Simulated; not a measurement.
## YIn3: an electron-density study

Space group Pm-3m; the calculation finds a residual pressure of about 2 GPa at this fixed cell.

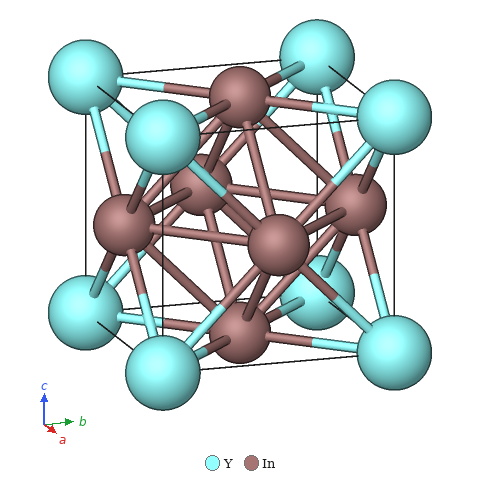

The conventional cell.

```yaml
crystal:
  lattice:
    - [4.60000, 0.00000, 0.00000]
    - [0.00000, 4.60000, 0.00000]
    - [0.00000, 0.00000, 4.60000]
  atoms:
    - { symbol: Y, position: [0.00000, 0.00000, 0.00000] }
    - { symbol: In, position: [0.00000, 0.50000, 0.50000] }
    - { symbol: In, position: [0.50000, 0.00000, 0.50000] }
    - { symbol: In, position: [0.50000, 0.50000, 0.00000] }
```

Level of theory: DFT PBE, scalar-relativistic, plane waves, PAW.

Core electrons are frozen (PAW), so the maps are meaningful between the atoms, not at the nuclei.

## 1. Bonding charge

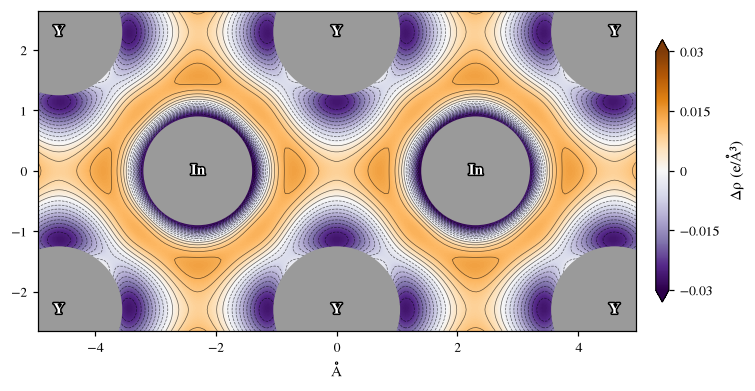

*Density of the crystal less the sum of free-atom densities: a map on the (001) plane of the conventional cell, with grey discs over the atomic cores. Cores are masked to 1.0 Å (Y) and 0.9 Å (In).*

> Read the map: where is density gained and where lost?

In–In (3.25 Å): Δρ is +0.018 e/Å³ at the midpoint (this contact isn't in the plane drawn).
- In–Y (3.25 Å): Δρ is +0.009 e/Å³ at the midpoint.
- Over the whole cell, outside the masked cores, the largest gain, 0.02 e/Å³, lies 1.7 Å from an indium nucleus, and the largest loss lies at the edge of the masked core of In.
- The rearranged charge, half the integral of |Δρ|, is about 0.17 e an atom.

## 2. One group of states

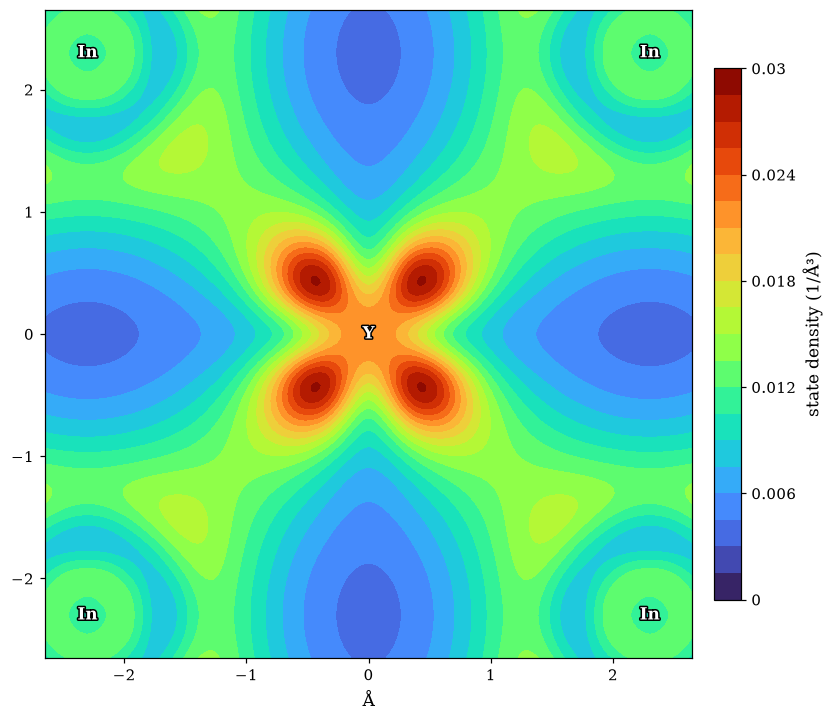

*Density of the Kohn–Sham states from −0.25 to +0.25 eV about the Fermi level (the states at the Fermi level), scaled to one electron a cell: a map on the (010) plane of the conventional cell.*

> Which atoms and orbitals make up these states?

Löwdin projections on the PAW files' atomic orbitals give In 5p (40 %), Y 4d (35 %) and In 5s (20 %).
In space (atomic cells sized by Bader volumes) the density divides as In about 75 % and Y about 25 %.

## 3. Change of volume

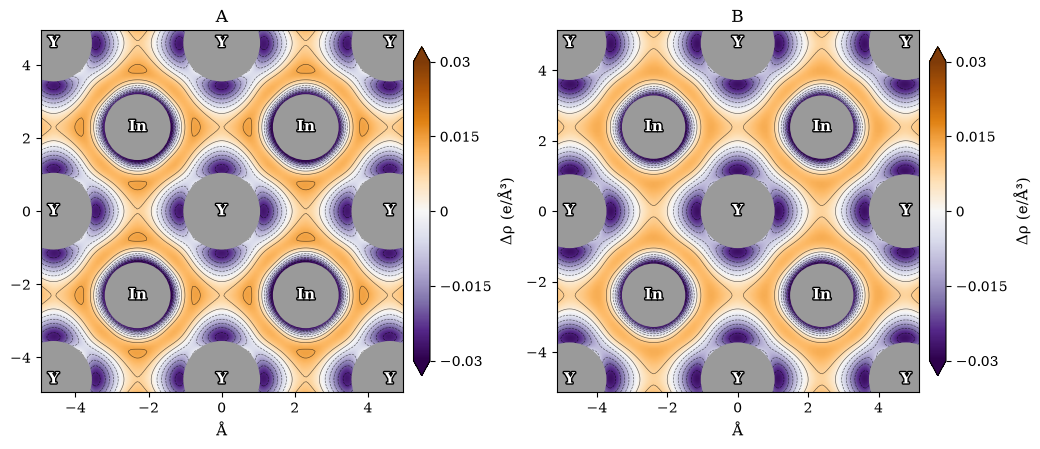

YIn3: deformation density on the (001) plane of the conventional cell at two volumes, with the same fractional coordinates and one colour scale. Grey discs cover the cores.

> Which panel is the larger cell, by how much, and what changes?

B is the larger cell: B has 112 % of the volume of A. From A to B, In–Y goes from 3.25 to 3.38 Å, and Δρ at its midpoint from +0.009 to +0.008 e/Å³. The pressure is 2.0 GPa in A and −3.5 GPa in B. The rearranged charge is 0.17 e an atom in A and 0.17 e in B.

## 4. Putting it together

The two pressures give a mean stiffness −ΔP/Δln V of about 49 GPa over this range, with the atoms held at their fractional positions.

Time and hardware: 3 timed runs behind this (inputs of 4 atoms) needed 10 to 28 s of wall time each, on one thread of Arm Neoverse N1. Launch command: `dft run input.yaml --threads 1 --pin off --max-ram 2560MiB --backend cpu --events-out ev --progress --plain --runs-dir out`. The hosts were shared with other jobs. The program was a development build.
